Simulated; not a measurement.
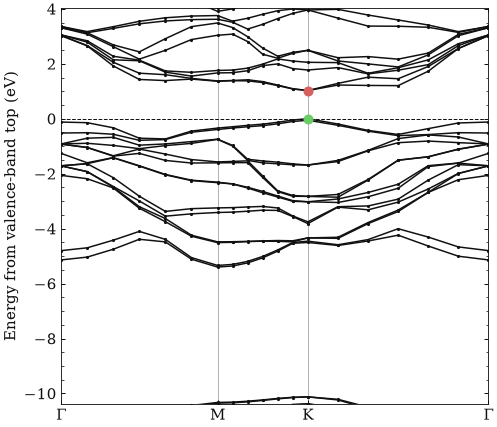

Write a caption that states what the plot shows.

Band structure of a slab of MoTe2, 6 atoms in the cell. Level of theory: PBEsol, all-electron LAPW, no spin polarisation, no spin-orbit coupling, 9×9×2 k mesh. Energies are counted from the top of the valence band. The path has few k points, so lines between them are rough.

The bands leave a gap. The gap along this path is 1.02 eV and direct: both edges lie at K. The top valence level at K is a single band, not degenerate (spin aside). The next level lies only 0.06 eV lower. The top valence band spans 0.7 eV and the lowest conduction band 2.0 eV. The direct gaps are 3.15 eV at Γ, 1.70 eV at M and 1.02 eV at K.

Spin-orbit coupling is left out, which matters for Te and Mo. The spacing between the layers, which shifts such gaps, was taken as given. LDA, GGA and most meta-GGA functionals understate gaps.

The PBEsol band structure behind this (6 atoms in its input) needed 28 s (wall time) on 4 threads of Intel Xeon 6975P-C (Granite Rapids), with a peak memory of 1.2 GiB. The host was shared with other jobs. The program was a development build.
